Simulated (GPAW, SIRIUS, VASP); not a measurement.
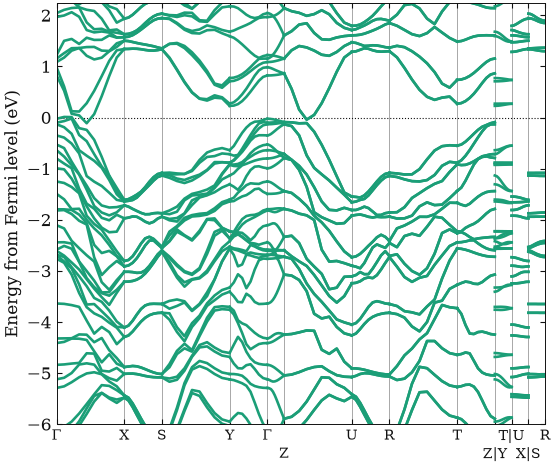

Band structure. Energies are counted from the Fermi level.

Which system does the plot belong to?
A. rocksalt NaCl, space group Fm-3m, 2 atoms in the primitive cell (cubic a = 5.588 Å); PBE
B. wurtzite GaAs, space group P6_3mc, 4 atoms in the cell (a = 3.994 Å, c = 6.586 Å (hexagonal axes)); PW91+SOC
C. WTe2, space group Pmn2_1 (No. 31), 12 atoms in the cell (a = 3.50 Å, b = 6.28 Å, c = 14.07 Å, α = 90.00°, β = 90.00°, γ = 90.00°); PBE

C. A metal: bands cross the Fermi level along this path. At S the nearest levels lie 1.08 eV below and 1.33 eV above the Fermi level. A primitive orthorhombic lattice: the path Γ–X–S–Y–Γ–Z–U–R–T–Z|Y–T|U–X|S–R runs through the special points of its Brillouin zone.

Computed with VASP: PBE, VASP PAW PBE potentials, release 64 (W, Te), no spin polarisation, no spin-orbit coupling, 8×5×2 k mesh, 500 eV cutoff, Fermi-Dirac smearing of 0.05 eV.

Spin-orbit coupling is left out, which matters for W and Te. Bands are joined in order of energy, so crossings between the computed points show as kinks or gaps. In reduced coordinates of the cell that was run, X is (0.5, 0, 0), S is (0.5, 0.5, 0), Y is (0, 0.5, 0), Z is (0, 0, 0.5), U is (0.5, 0, 0.5), R is (0.5, 0.5, 0.5) and T is (0, 0.5, 0.5).

Wall-clock times: PW91 band structure in GPAW (4 atoms), 70 s on one thread of Arm Neoverse V1. The hosts were shared with other jobs.
